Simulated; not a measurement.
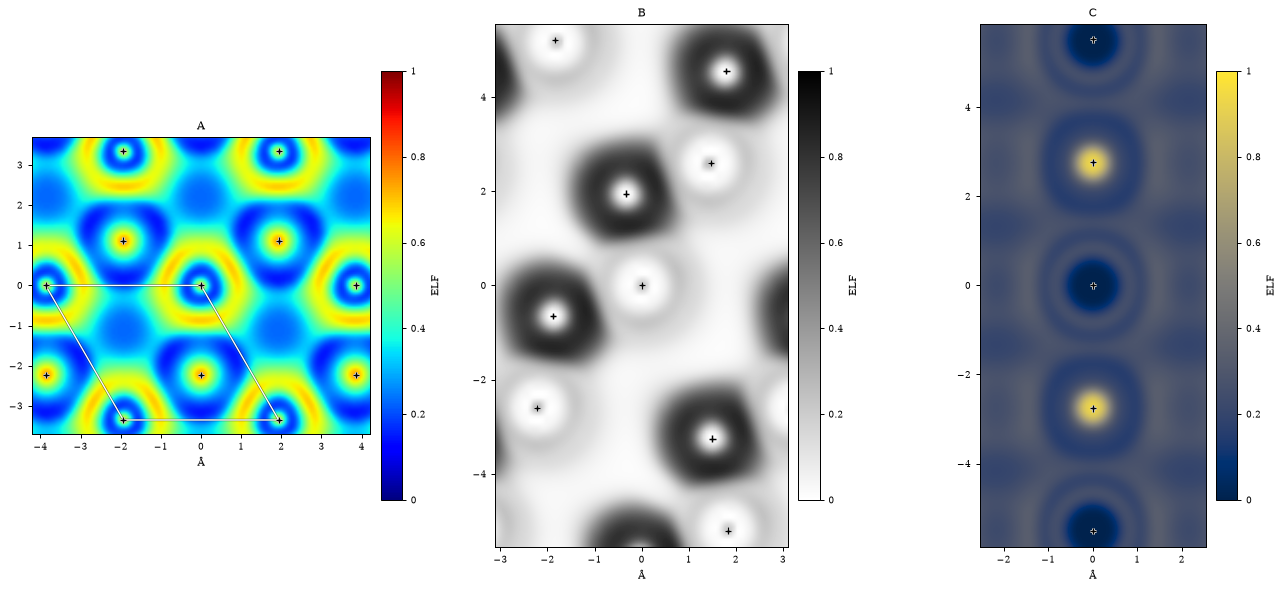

The ELF of 3 systems, each on a plane through atoms (crosses mark nuclei in the plane).

Method: DFT r2SCAN, scalar-relativistic, plane waves, PAW.

System 1: SiNi2, the (001) plane of the conventional cell. Space group P6₃/mmc; changed on purpose from its base cell (strain +0.000 along x and y, -0.030 along z, atoms carried along); computed pressure about 7 GPa in this cell; computed without spin polarisation.

System 2: InCu2, the (100) plane of the conventional cell. Space group P6₃/mmc; changed on purpose from its base cell (uniaxial strain along c, a, b and atoms relaxed: +4.5 %); computed pressure about −2 GPa in this cell; computed without spin polarisation.

```
In Cu
1.0
     4.37860    0.00000    0.00000
    -2.18930    3.79198    0.00000
     0.00000    0.00000    5.52457
In Cu
2 4
Direct
  0.33333 0.66667 0.75000
  0.66667 0.33333 0.25000
  0.33333 0.66667 0.25000
  0.66667 0.33333 0.75000
  0.00000 0.00000 0.00000
  0.00000 0.00000 0.50000
```

System 3: GaN, the (010) plane of the conventional cell. Space group Cm; a cell that goes back to a database of computed crystals (as listed there, or changed since), not necessarily the ambient phase; not relaxed (largest force 1.0 eV/Å).

```yaml
crystal:
  lattice:
    - [2.25350, -4.50700, -2.25350]
    - [-2.25350, 0.00000, -2.25350]
    - [2.25350, 4.50700, -2.25350]
  atoms:
    - { symbol: Ga, position: [0.03397, 0.50000, 0.50000] }
    - { symbol: Ga, position: [0.53397, 0.00000, 0.50000] }
    - { symbol: Ga, position: [0.46603, 0.50000, 0.00000] }
    - { symbol: Ga, position: [0.96603, 0.00000, 0.00000] }
    - { symbol: N, position: [0.09797, 0.50000, 0.87500] }
    - { symbol: N, position: [0.59797, 0.00000, 0.87500] }
    - { symbol: N, position: [0.15203, 0.00000, 0.37500] }
    - { symbol: N, position: [0.65203, 0.50000, 0.37500] }
```

Which map belongs to which system?

Panel A is system 1, SiNi2: the plane holds Si and Ni. Si–Ni (2.23 Å): the ELF peaks at about 0.70 between the atoms. Panel B is system 3, GaN: the plane holds Ga and N. Ga–N (1.92 Å): the ELF peaks at about 0.85 in the valence shell of N, 0.7 Å from its nucleus, and is about 0.50 at the midpoint. Panel C is system 2, InCu2: the plane holds In and Cu. In–Cu (2.76 Å): the ELF is about 0.25 at the midpoint; no shared electron pair shows on this line.

Wall-clock times: r2SCAN single point (2 runs, 4 to 6 atoms), 22 to 91 s each on 2 threads; r2SCAN cell relaxation (6 atoms), 5 min on one thread. They ran on virtual AMD Turin (Zen 5). Launch command of the longest: `dft run input.yaml --threads 1 --pin off --max-ram 2560MiB --backend cpu --events-out ev --progress --plain --runs-dir out`. The times give a sense of scale, and aren't a controlled comparison. The hosts were shared, so the times are rough. The program was a development build.
